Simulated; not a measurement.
Given this structure:

```cif
data_structure
_symmetry_space_group_name_H-M 'P 1'
_symmetry_Int_Tables_number 1
_cell_length_a 4.9472
_cell_length_b 4.9472
_cell_length_c 6.7373
_cell_angle_alpha 90.000
_cell_angle_beta 90.000
_cell_angle_gamma 90.000
_cell_volume 164.90
loop_
_atom_site_label
_atom_site_type_symbol
_atom_site_fract_x
_atom_site_fract_y
_atom_site_fract_z
_atom_site_occupancy
In1 In 0.00000 0.00000 0.00000 1
Sb1 Sb 0.50000 0.00000 0.25000 1
In2 In 0.50000 0.50000 0.50000 1
Sb2 Sb 0.00000 0.50000 0.75000 1
```

What does this file describe?

Answer. The solid is InSb. The symmetry is that of I-4m2 (No. 119), on a body-centred tetragonal lattice. In the cell are 2 In, 2 Sb, which makes 2 formula units. Each In atom has four Sb in a tetrahedral arrangement at 2.99 Å around it. The Sb atoms are each bonded to four In in a tetrahedral arrangement at 2.99 Å. The bonds build a three-dimensional framework.

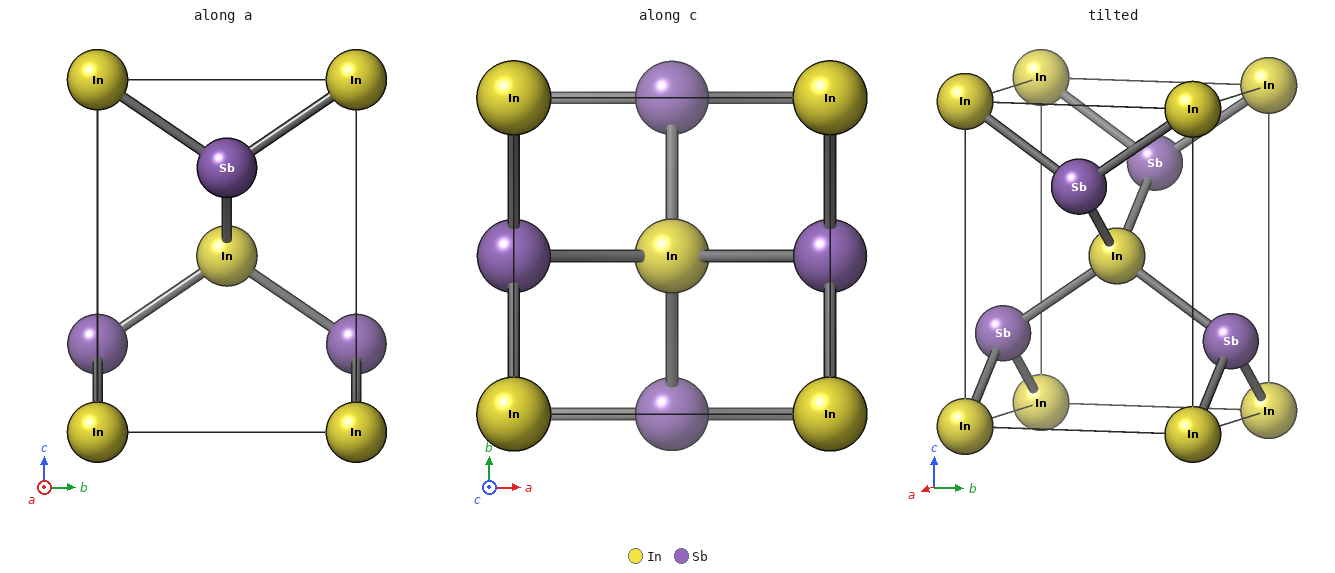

Ball-and-stick representation of a periodic structure, projected along the a axis, along the c axis and slightly off an axis. The conventional unit cell is outlined; an atom on or near a face, edge or corner is repeated at each equivalent position.

Starting structure: a structure as deposited in the Crystallography Open Database. The cell was then strained or its atoms displaced on purpose. It went into a calculation with the program.

At this level of theory the run's own cell isn't at rest (stretched, at -5 GPa), so its distances can differ from those at equilibrium, the more so the softer the solid.

Time and hardware: the r2SCAN single point behind this (2 atoms in its input) took 46 s (wall time) on one thread of Arm Neoverse V1, with a peak memory of 0.57 GiB. Launch command: `dft run input.yaml --threads 1 --pin off --max-ram 2560MiB --backend cpu --events-out ev --progress --plain --runs-dir out`. The host was shared, and the program was a development build.
